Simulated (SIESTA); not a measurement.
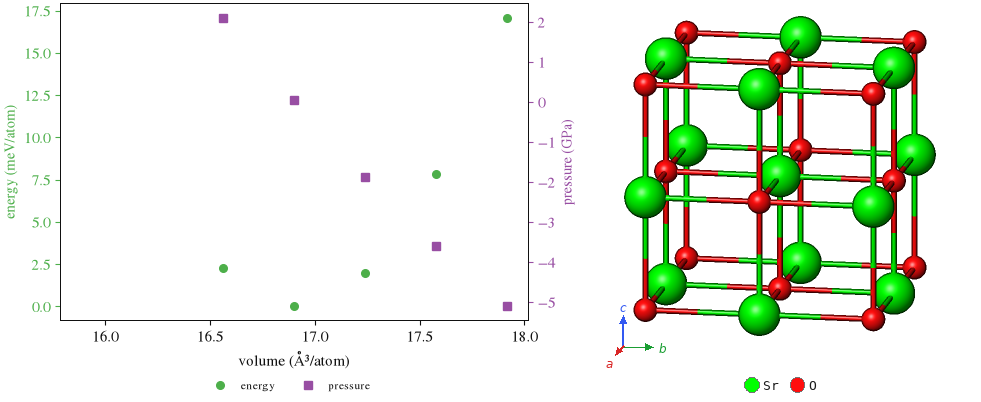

The plot gives the computed energy and pressure against volume for SrO, space group Fm-3m (No. 225). The conventional cell is drawn beside the plot.

Cell as given: a = 3.629 Å, b = 3.629 Å, c = 3.629 Å, α = 60.00°, β = 60.00°, γ = 60.00°; 2 atoms.

Calculation (SIESTA 5.4.2): DFT in numerical atomic orbitals with pseudopotentials, no spin polarisation; energies at scaled volumes of the given cell, shape and fractions fixed, counted from the fit's minimum, third-order Birch-Murnaghan fit. Level: PBEsol.

```tsv
setting	value
k mesh	9×9×9
occupations	Fermi–Dirac
smearing width	0.05 eV
potentials	PseudoDojo 0.4 standard, converted to PSML, two zetas on semicore shells
program settings	basis DZP, mesh cutoff 800 Ry
```

The points at volume 15.89 Å³/atom and 16.23 Å³/atom are left out of the plot. What values does the calculation give there?

| volume (Å³/atom) | energy (meV/atom) | pressure (GPa) |
| --- | --- | --- |
| 15.89 | 21.24 | 7.09 |
| 16.23 | 9.11 | 4.46 |

Note: mulliken charges mean little with such far-reaching orbitals.

The PBEsol equation of state behind this (2 atoms in its input) needed 5.1 min of wall time on one thread of Arm Neoverse V1. The host was shared, so the time is rough.
